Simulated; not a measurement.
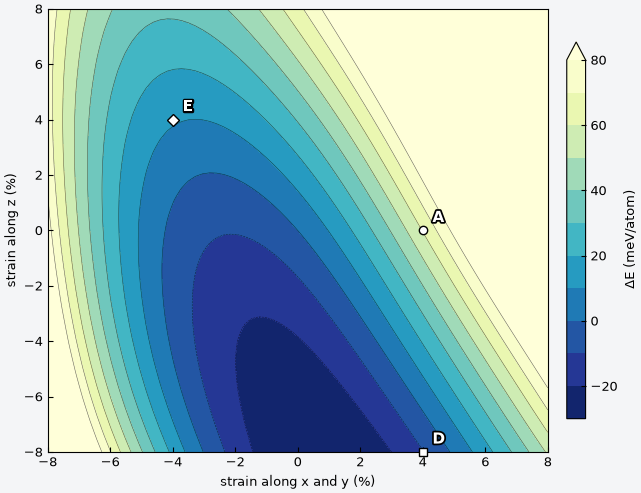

Sn (I4/mmm, No. 139; 1 atom in the cell). The cell is strained homogeneously, by one strain along x and y and another along z, with fractional coordinates fixed (x along [1 0 0], z along [0 0 1] of the conventional cell). First axis: strain along x and y. Second axis: strain along z. Grid: 5 × 5 points. Points are written as (first, second). Energies are in meV/atom, from the unstrained cell. The reference cell is the one listed in the database, not relaxed at this level. Level of theory: DFT r2SCAN, scalar-relativistic, plane waves, PAW. Settings: cutoff 500 eV, k-mesh 20×20×20, gaussian smearing 0.15 eV, no spin polarisation.

Drawn: filled contours, one colour for all values above the top of the scale, lettered points. Between grid points the surface is interpolated.

### Is D the lowest point of the computed grid?

No. D lies 19 meV/atom above the lowest grid point, which is at (0 %, −8 %).

### Rank the lettered points by energy, lowest first.

D (−10 meV/atom), E (11 meV/atom), A (61 meV/atom).
